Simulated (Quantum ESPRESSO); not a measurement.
**Geometry relaxation, with input and output: Ti (part 1 of 2)**

System: Ti (3 atoms in the cell).
Method: Kohn-Sham DFT of a periodic cell, BLYP with D3, PseudoDojo 0.4.1 SR PBE standard, no spin polarisation (Quantum ESPRESSO 7.5).

The structure derives from a Materials Project entry.

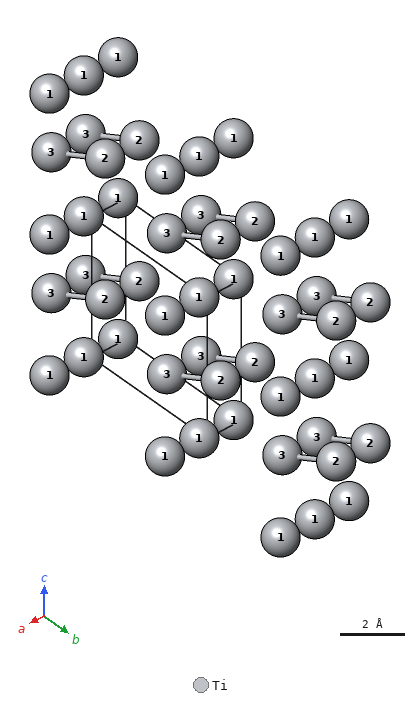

*The structure as given in the input (ball-and-stick view of the cell of the calculation, set on other vectors, repeated 2 × 2 × 2, seen slightly off an axis; atoms are numbered from 1 in the order of the input). An atom can appear more than once, as a periodic image.*

Results in brief

| quantity | value |
| --- | --- |
| outcome | converged |
| space group (tolerance 0.01 Å) | P1 (1) → P2/m (10) |
| electrons treated | 36 |
| free energy | −4841.3124 eV |
| Fermi energy | 14.095 eV |
| gap on the k-point mesh | none (metallic) |
| final volume | 51.06 Å³ |
| largest force (length of the vector) at the end | 0.011 eV/Å |
| final cell | a = 4.567 Å, b = 4.567 Å, c = 2.826 Å, α = 90.00°, β = 90.00°, γ = 120.00° |
| hardware | 1 thread of AMD EPYC (Zen 3), 16 GiB of memory available, shared host |
| wall time | 8.9 min |
| peak memory | 0.1 GiB |

Further notes kept with the run: potentials made for another functional. Points of doubt noted for this run: coarse mesh; potentials made for another functional. The k-point mesh is coarse for a cell of this size, so the results may not be converged.

Input
```
&CONTROL
  calculation = 'relax'
  prefix = 'pwscf'
  outdir = './tmp'
  pseudo_dir = './pseudo'
  tprnfor = .true.
  disk_io = 'low'
  nstep = 40
  forc_conv_thr = 0.0004
  etot_conv_thr = 1d-05
/
&SYSTEM
  ibrav = 0
  nat = 3
  ntyp = 1
  ecutwfc = 84
  nbnd = 26
  input_dft = 'blyp'
  occupations = 'smearing'
  smearing = 'mp'
  degauss = 0.00734986
  vdw_corr = 'grimme-d3'
  dftd3_version = 3
/
&ELECTRONS
  conv_thr = 6d-10
  electron_maxstep = 120
  mixing_beta = 0.5
/
&IONS
  ion_dynamics = 'bfgs'
/
ATOMIC_SPECIES
Ti    47.8670 Ti.upf
CELL_PARAMETERS bohr
   8.6310875372    0.0000000000    0.0000000000
  -4.3155437781    7.4747410669    0.0000000000
   0.0000000000    0.0000000000    5.3408276316
ATOMIC_POSITIONS bohr
Ti     0.0362381815    0.3936822787    0.2586360939
Ti     0.0362381321    5.3768430148    2.9290499097
Ti     4.2430673160    1.7042158481    2.1531416281
K_POINTS automatic
3 3 4 0 0 0
```

Launch command:
```bash
OMP_NUM_THREADS=1 pw.x -in pw.in > pw.out
```

The program's output
```
This program is part of the open-source Quantum ESPRESSO suite
     for quantum simulation of materials; please cite
         "P. Giannozzi et al., J. Phys.:Condens. Matter 21 395502 (2009);
         "P. Giannozzi et al., J. Phys.:Condens. Matter 29 465901 (2017);
         "P. Giannozzi et al., J. Chem. Phys. 152 154105 (2020);
          URL
     in publications or presentations arising from this work. More details at

     IMPORTANT: XC functional enforced from input :
     Exchange-correlation= BLYP
                           (   1   3   1   3   0   0   0)
     Any further DFT definition will be discarded
     Please, verify this is what you really want

     G-vector sticks info
     --------------------
     sticks:   dense  smooth     PW     G-vecs:    dense   smooth      PW
     Sum        1735    1735    511                35893    35893    5675

     Using Slab Decomposition

     bravais-lattice index     =            0
     lattice parameter (alat)  =       8.6311  a.u.
     unit-cell volume          =     344.5643 (a.u.)^3
     number of atoms/cell      =            3
     number of atomic types    =            1
     number of electrons       =        36.00
     number of Kohn-Sham states=           26
     kinetic-energy cutoff     =      84.0000  Ry
     charge density cutoff     =     336.0000  Ry
     scf convergence threshold =      6.0E-10
     mixing beta               =       0.5000
     number of iterations used =            8  plain     mixing
     energy convergence thresh.=      1.0E-05
     force convergence thresh. =      4.0E-04
     Exchange-correlation= BLYP
                           (   1   3   1   3   0   0   0)
     nstep                     =           40

     celldm(1)=   8.631088  celldm(2)=   0.000000  celldm(3)=   0.000000
     celldm(4)=   0.000000  celldm(5)=   0.000000  celldm(6)=   0.000000

     crystal axes: (cart. coord. in units of alat)
               a(1) = (   1.000000   0.000000   0.000000 )
               a(2) = (  -0.500000   0.866025   0.000000 )
               a(3) = (   0.000000   0.000000   0.618790 )

     reciprocal axes: (cart. coord. in units 2 pi/alat)
               b(1) = (  1.000000  0.577350 -0.000000 )
               b(2) = (  0.000000  1.154701  0.000000 )
               b(3) = (  0.000000 -0.000000  1.616058 )

     PseudoPot. # 1 for Ti read from file:
     Ti.upf
     Pseudo is Norm-conserving + core correction, Zval = 12.0
     Generated using ONCVPSP code by D. R. Hamann
     Using radial grid of 1586 points,  6 beta functions with:
                l(1) =   0
                l(2) =   0
                l(3) =   1
                l(4) =   1
                l(5) =   2
                l(6) =   2

     atomic species   valence    mass     pseudopotential
     Ti               12.00    47.86700     Ti( 1.00)

     No symmetry found

   Cartesian axes

     site n.     atom                  positions (alat units)
         1        Ti     tau(   1) = (   0.0041986   0.0456121   0.0299656  )
         2        Ti     tau(   2) = (   0.0041986   0.6229624   0.3393605  )
         3        Ti     tau(   3) = (   0.4916029   0.1974509   0.2494635  )

     --------------------------------------------
     DFT-D3 Dispersion Correction (3-body terms):
     --------------------------------------------
       Reference C6 values for interpolation:

         atom   Coordination number   C6
         Ti         0.000          2723.84
         Ti         1.830           604.00
         Ti         3.868           643.18

       Values used:

         atom   Coordination number  R0_AB[au]  C6      C8
         Ti        10.808            3.557    643.18  76289.64
         Ti        10.241            3.557    643.18  76289.64
         Ti         9.418            3.557    643.18  76289.64

         Molecular C6 ( Ry / a.u.^6 ) =      5788.60

     number of k points=    19  Methfessel-Paxton smearing, width (Ry)=  0.0073
                       cart. coord. in units 2pi/alat
        k(    1) = (   0.0000000   0.0000000   0.0000000), wk =   0.0555556
        k(    2) = (   0.0000000   0.0000000   0.4040145), wk =   0.1111111
        k(    3) = (   0.0000000   0.0000000  -0.8080290), wk =   0.0555556
        k(    4) = (   0.0000000   0.3849002   0.0000000), wk =   0.1111111
        k(    5) = (   0.0000000   0.3849002   0.4040145), wk =   0.1111111
        k(    6) = (   0.0000000   0.3849002  -0.8080290), wk =   0.1111111
        k(    7) = (   0.3333333   0.5773503   0.0000000), wk =   0.1111111
        k(    8) = (   0.3333333   0.5773503   0.4040145), wk =   0.1111111
        k(    9) = (   0.3333333   0.5773503  -0.8080290), wk =   0.1111111
        k(   10) = (  -0.3333333   0.1924501   0.0000000), wk =   0.1111111
        k(   11) = (   0.3333333   0.1924501   0.0000000), wk =   0.1111111
        k(   12) = (   0.0000000  -0.3849002   0.4040145), wk =   0.1111111
        k(   13) = (  -0.3333333   0.1924501   0.4040145), wk =   0.1111111
        k(   14) = (   0.3333333   0.1924501   0.4040145), wk =   0.1111111
        k(   15) = (  -0.3333333  -0.1924501   0.4040145), wk =   0.1111111
        k(   16) = (   0.3333333  -0.1924501   0.4040145), wk =   0.1111111
        k(   17) = (  -0.3333333   0.1924501  -0.8080290), wk =   0.1111111
        k(   18) = (   0.3333333   0.1924501  -0.8080290), wk =   0.1111111
        k(   19) = (  -0.3333333  -0.5773503   0.4040145), wk =   0.1111111

     Dense  grid:    35893 G-vectors     FFT dimensions: (  54,  54,  32)

     Initial potential from superposition of free atoms

     starting charge      35.9952, renormalised to      36.0000
     Starting wfcs are   30 randomized atomic wfcs

     Self-consistent Calculation

     iteration #  1     ecut=    84.00 Ry     beta= 0.50
     Davidson diagonalization with overlap
     ethr =  1.00E-02,  avg # of iterations =  2.4

     total energy              =    -355.38548197 Ry
     estimated scf accuracy    <       0.63896838 Ry

     iteration #  2     ecut=    84.00 Ry     beta= 0.50
     Davidson diagonalization with overlap
     ethr =  1.77E-03,  avg # of iterations =  6.2

     total energy              =    -354.78313060 Ry
     estimated scf accuracy    <      13.47196623 Ry

     iteration #  3     ecut=    84.00 Ry     beta= 0.50
     Davidson diagonalization with overlap
     ethr =  1.77E-03,  avg # of iterations =  2.2

     total energy              =    -355.61570684 Ry
     estimated scf accuracy    <       1.44875325 Ry

     iteration #  4     ecut=    84.00 Ry     beta= 0.50
     Davidson diagonalization with overlap
     ethr =  1.77E-03,  avg # of iterations =  2.7

     total energy              =    -355.71976983 Ry
     estimated scf accuracy    <       0.06933703 Ry

     iteration #  5     ecut=    84.00 Ry     beta= 0.50
     Davidson diagonalization with overlap
     ethr =  1.93E-04,  avg # of iterations =  6.1

     total energy              =    -355.73670657 Ry
     estimated scf accuracy    <       0.02894992 Ry

     iteration #  6     ecut=    84.00 Ry     beta= 0.50
     Davidson diagonalization with overlap
     ethr =  8.04E-05,  avg # of iterations =  1.8

     total energy              =    -355.73872244 Ry
     estimated scf accuracy    <       0.01366118 Ry

     iteration #  7     ecut=    84.00 Ry     beta= 0.50
     Davidson diagonalization with overlap
     ethr =  3.79E-05,  avg # of iterations =  2.0

     total energy              =    -355.73956676 Ry
     estimated scf accuracy    <       0.00162230 Ry

     iteration #  8     ecut=    84.00 Ry     beta= 0.50
     Davidson diagonalization with overlap
     ethr =  4.51E-06,  avg # of iterations =  4.0

     total energy              =    -355.73968070 Ry
     estimated scf accuracy    <       0.00016605 Ry

     iteration #  9     ecut=    84.00 Ry     beta= 0.50
     Davidson diagonalization with overlap
     ethr =  4.61E-07,  avg # of iterations =  6.2

     total energy              =    -355.73972505 Ry
     estimated scf accuracy    <       0.00018448 Ry

     iteration # 10     ecut=    84.00 Ry     beta= 0.50
     Davidson diagonalization with overlap
     ethr =  4.61E-07,  avg # of iterations =  2.0

     total energy              =    -355.73974096 Ry
     estimated scf accuracy    <       0.00000782 Ry

[... 217 further cycles ...]
     iteration #  1     ecut=    84.00 Ry     beta= 0.50
     Davidson diagonalization with overlap
     ethr =  1.00E-06,  avg # of iterations =  4.6

     Threshold (ethr) on eigenvalues was too large:
     Diagonalizing with lowered threshold

     Davidson diagonalization with overlap
     ethr =  2.18E-08,  avg # of iterations =  4.4

     total energy              =    -355.82989306 Ry
     estimated scf accuracy    <       0.00000719 Ry

     iteration #  2     ecut=    84.00 Ry     beta= 0.50
     Davidson diagonalization with overlap
     ethr =  2.00E-08,  avg # of iterations =  2.0

     total energy              =    -355.82989436 Ry
     estimated scf accuracy    <       0.00000107 Ry

     iteration #  3     ecut=    84.00 Ry     beta= 0.50
     Davidson diagonalization with overlap
     ethr =  2.98E-09,  avg # of iterations =  4.9

     total energy              =    -355.82989384 Ry
     estimated scf accuracy    <       0.00001442 Ry

     iteration #  4     ecut=    84.00 Ry     beta= 0.50
     Davidson diagonalization with overlap
     ethr =  2.98E-09,  avg # of iterations =  4.2

     total energy              =    -355.82989480 Ry
     estimated scf accuracy    <       0.00000017 Ry

     iteration #  5     ecut=    84.00 Ry     beta= 0.50
     Davidson diagonalization with overlap
     ethr =  4.80E-10,  avg # of iterations =  4.9

     total energy              =    -355.82989475 Ry
     estimated scf accuracy    <       0.00000155 Ry

     iteration #  6     ecut=    84.00 Ry     beta= 0.50
     Davidson diagonalization with overlap
     ethr =  4.80E-10,  avg # of iterations =  3.4

     total energy              =    -355.82989484 Ry
     estimated scf accuracy    <       0.00000002 Ry

     iteration #  7     ecut=    84.00 Ry     beta= 0.50
     Davidson diagonalization with overlap
     ethr =  4.54E-11,  avg # of iterations =  5.2

     total energy              =    -355.82989485 Ry
     estimated scf accuracy    <          9.8E-09 Ry

     iteration #  8     ecut=    84.00 Ry     beta= 0.50
     Davidson diagonalization with overlap
     ethr =  2.72E-11,  avg # of iterations =  1.1

     total energy              =    -355.82989485 Ry
     estimated scf accuracy    <          4.5E-10 Ry

     iteration #  9     ecut=    84.00 Ry     beta= 0.50
     Davidson diagonalization with overlap
     ethr =  1.25E-12,  avg # of iterations =  5.0

     total energy              =    -355.82989485 Ry
     estimated scf accuracy    <          9.6E-11 Ry

     iteration # 10     ecut=    84.00 Ry     beta= 0.50
     Davidson diagonalization with overlap
     ethr =  2.67E-13,  avg # of iterations =  2.3

     End of self-consistent calculation

          k = 0.0000 0.0000 0.0000 (  4467 PWs)   bands (ev):

   -42.7255 -42.4963 -42.3283 -19.0801 -19.0607 -19.0431 -18.9818 -18.7153
   -18.5084 -18.4281 -18.4229 -18.3688   8.1238  12.1297  13.4203  13.4651
    13.5062  13.5229  14.0399  14.7475  15.3467  15.3674  15.8137  15.9161
    15.9252  16.0276

          k = 0.0000 0.0000 0.4040 (  4498 PWs)   bands (ev):

   -42.6893 -42.4756 -42.3012 -19.0233 -19.0121 -19.0113 -18.9510 -18.9258
   -18.7685 -18.6390 -18.4385 -18.3719   9.4504  12.6408  12.7016  12.9444
    12.9510  12.9521  15.2275  15.2446  15.5115  15.6930  15.7724  15.9354
    16.5546  16.6373

          k = 0.0000 0.0000-0.8080 (  4492 PWs)   bands (ev):

   -42.6521 -42.4555 -42.2740 -19.1236 -19.0296 -18.9790 -18.9617 -18.9602
   -18.9196 -18.8493 -18.4537 -18.3776  11.9510  11.9584  12.0667  12.4407
    12.4588  12.5013  15.0394  15.2744  15.3040  15.3353  16.9992  17.0717
    17.5502  17.5615

          k = 0.0000 0.3849 0.0000 (  4482 PWs)   bands (ev):

   -42.7132 -42.4657 -42.3724 -19.2290 -19.1056 -18.8587 -18.8257 -18.6899
   -18.5153 -18.5058 -18.4516 -18.4312   9.3398  11.6472  11.9632  13.1575
    13.3472  14.1767  14.5290  14.7444  14.9447  15.1889  15.6237  16.1583
    16.7043  16.9127

          k = 0.0000 0.3849 0.4040 (  4477 PWs)   bands (ev):

   -42.6827 -42.4395 -42.3449 -19.1399 -19.0848 -18.9574 -18.8513 -18.8335
   -18.7079 -18.6676 -18.4816 -18.4187  10.4360  12.2293  12.4254  13.0446
    13.2953  13.4380  14.5878  14.7346  15.0347  15.1441  15.8729  16.2421
    16.7656  16.9905

          k = 0.0000 0.3849-0.8080 (  4480 PWs)   bands (ev):

   -42.6519 -42.4131 -42.3172 -19.1831 -19.1181 -18.9653 -18.9622 -18.9077
   -18.8416 -18.8141 -18.4564 -18.4052  11.7795  11.8383  12.3373  12.7284
    13.0094  13.4281  14.5755  15.0456  15.1218  15.2794  16.6047  17.2324
    17.2372  17.2502

          k = 0.3333 0.5774 0.0000 (  4476 PWs)   bands (ev):

   -42.7075 -42.4317 -42.4126 -19.1100 -19.0924 -19.0865 -18.6762 -18.6650
   -18.6369 -18.4917 -18.4798 -18.3757  10.7482  11.0458  11.0670  13.6806
    13.8336  14.0294  14.2325  14.5077  14.5406  15.5673  15.6263  15.6724
    16.8172  16.9926

          k = 0.3333 0.5774 0.4040 (  4461 PWs)   bands (ev):

   -42.6798 -42.4033 -42.3844 -19.1329 -19.0668 -19.0532 -18.8263 -18.7171
   -18.6957 -18.6581 -18.6371 -18.3561  11.5230  11.9430  11.9468  12.9663
    13.8803  13.9485  13.9841  14.1315  15.0456  15.1485  15.2380  16.7920
    16.9241  16.9631

          k = 0.3333 0.5774-0.8080 (  4482 PWs)   bands (ev):

   -42.6519 -42.3747 -42.3559 -19.2644 -19.0922 -19.0736 -18.8809 -18.8194
   -18.8172 -18.7048 -18.6644 -18.3364  11.4826  12.6675  12.6837  13.0256
    13.0551  13.1320  14.5830  14.8457  14.8884  14.9086  16.1973  17.0103
    17.3705  17.9250

          k =-0.3333 0.1925 0.0000 (  4482 PWs)   bands (ev):
```
